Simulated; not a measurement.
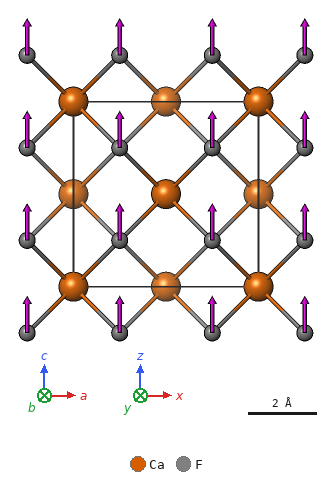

Energy scan for crystalline CaF2 (Fm-3m), in which the whole F sublattice is shifted rigidly, along Cartesian [0 0 1], all else fixed. The picture shows the reference cell. The purple arrows give the direction of positive displacement. A ball-and-stick model of the conventional cell (4 times the calculation's cell), seen along the b axis. Lengths and directions refer to the drawn axes.

Level of theory: DFT r2SCAN, scalar-relativistic, plane waves, PAW. Settings: plane-wave cutoff 500 eV; k-point mesh 8 × 8 × 8; occupations gaussian; smearing width 0.05 eV; no spin polarisation. Energies (free energies at the smearing named) are counted from the cell as listed in its source, which wasn't relaxed.

```
Ca F
1.0
     0.00000    2.73125    2.73125
     2.73125    0.00000    2.73125
     2.73125    2.73125    0.00000
Ca F
1 2
Cartesian
  0.0000 0.0000 0.0000
  1.3656 1.3656 1.3656
  4.0969 4.0969 4.0969
```

**Predict the energy profile (the displacement: −0.3000, −0.2250, −0.1500, −0.0750, 0.0000, 0.0375, 0.0750, 0.1125, 0.1500, 0.1875, 0.2250, 0.2625, 0.3000 Å).**

| displacement (Å) | ΔE (meV/cell) |
| --- | --- |
| −0.3000 | 211.3 |
| −0.2250 | 118.0 |
| −0.1500 | 52.1 |
| −0.0750 | 13.0 |
| 0.0000 | 0.0 |
| 0.0375 | 3.2 |
| 0.0750 | 13.0 |
| 0.1125 | 29.3 |
| 0.1500 | 52.1 |
| 0.1875 | 81.7 |
| 0.2250 | 118.0 |
| 0.2625 | 161.2 |
| 0.3000 | 211.3 |

Points that are alike by symmetry were computed once.

The lowest computed point lies at the displacement 0.00 Å (0.0 meV/cell). At the ends of the scan the energy is 211.3 meV/cell (−0.30 Å) and 211.3 meV/cell (0.30 Å). A fit over the points gives a curvature at zero of about 4.6 eV/Å² per cell. The well is symmetric. At the highest point the shortest interatomic distance is 2.21 Å, against 2.37 Å in the reference. The distortion takes the space group from Fm-3m to I4mm.

As a plot (hollow markers are points alike by symmetry):

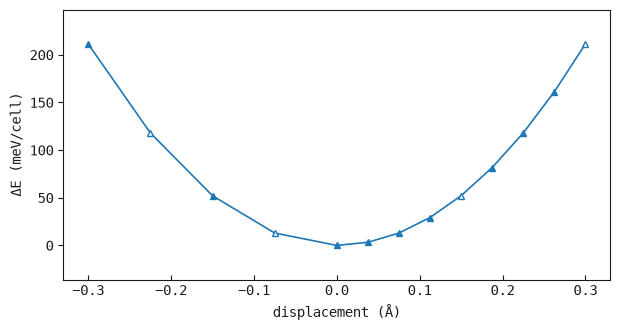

Cost: 8 of the runs behind this (r2SCAN single point; inputs of 3 atoms) needed 2.6 to 8.9 s of wall time each (median 6.9 s), on one thread of Arm Neoverse V2. Launch command: `dft run input.yaml --threads 1 --pin off --max-ram 2560MiB --backend cpu --events-out ev --progress --plain --runs-dir out`. The hosts were shared, and the program was a development build.
